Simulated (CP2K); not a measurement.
System: SiO2, space group I4_122, 12 atoms in the primitive cell.

```xyz
12
Lattice="6.9387 0.0000 0.0000 2.2959 6.5478 0.0000 -4.6173 -3.2739 4.0134" Properties=species:S:1:pos:R:3 pbc="T T T"
Si    2.5736   -1.1831    3.5664
Si   -2.5736    1.1831    3.5664
Si    4.8822    0.4538    0.4470
Si    4.3524    6.0940    0.4470
O     2.3956   -0.7613    2.0067
O     1.1480    3.2739    3.7555
O     1.1480    3.2739    0.2578
O     1.0737    0.7613    0.0000
O     8.1609    5.7865    0.0000
O     4.5431    0.7613    2.0067
O     3.6057    4.7005    0.0000
O     5.6289    1.8473    0.0000
```

CP2K; PBEsol, POTENTIAL_UZH Si GTH-PBE-q4, O GTH-PBE-q6; DZVP-MOLOPT-PBE-GTH basis, no spin polarisation, no spin-orbit coupling, 5×5×5 k mesh, Fermi-Dirac smearing of 0.05 eV.

What does the calculation give for the electronic structure? The path is Γ–X–Y–Σ–Γ–Z–Σ1–N–P–Y1–Z|X–P.

The material is gapped. The gap along this path is 5.26 eV and direct: both edges lie at Γ. At X the top valence band lies only 0.07 eV lower. The top valence level at Γ is a single band, not degenerate (spin aside). The top valence band spans 0.4 eV and the lowest conduction band 2.3 eV. The direct gaps are 7.01 eV at Z, 7.05 eV at Σ and 7.05 eV at Σ1.

The potentials were made for another functional. The basis of atomic orbitals isn't converged, which shifts gaps and empty levels. LDA, GGA and most meta-GGA functionals understate gaps. The usual form of SiO2 is α-quartz. In reduced coordinates of the cell that was run, X is (0, 0, 0.5), Y is (−0.126, 0.126, 0.5), Σ is (−0.313, 0.313, 0.313), Z is (0.5, 0.5, −0.5), Σ1 is (0.313, 0.687, −0.313), N is (0, 0.5, 0), P is (0.25, 0.25, 0.25) and Y1 is (0.5, 0.5, −0.126).

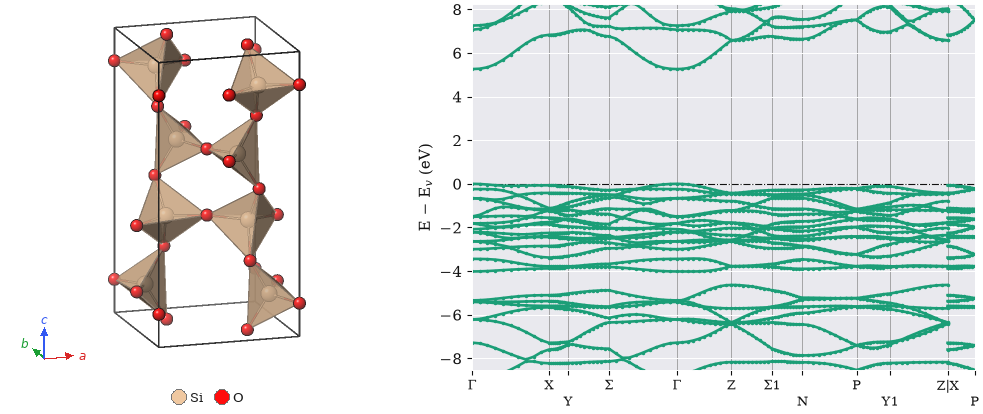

Band structure, beside the structure. Energies are counted from the top of the valence band.

The PBEsol band structure behind this (12 atoms in its input) took 71 s (wall time) on 2 MPI ranks of Arm Neoverse V1. Command: `OMP_NUM_THREADS=1 mpirun -n 2 cp2k.psmp -i sio2_bands.inp -o sio2_bands.out`. The host was shared, so the time is rough.
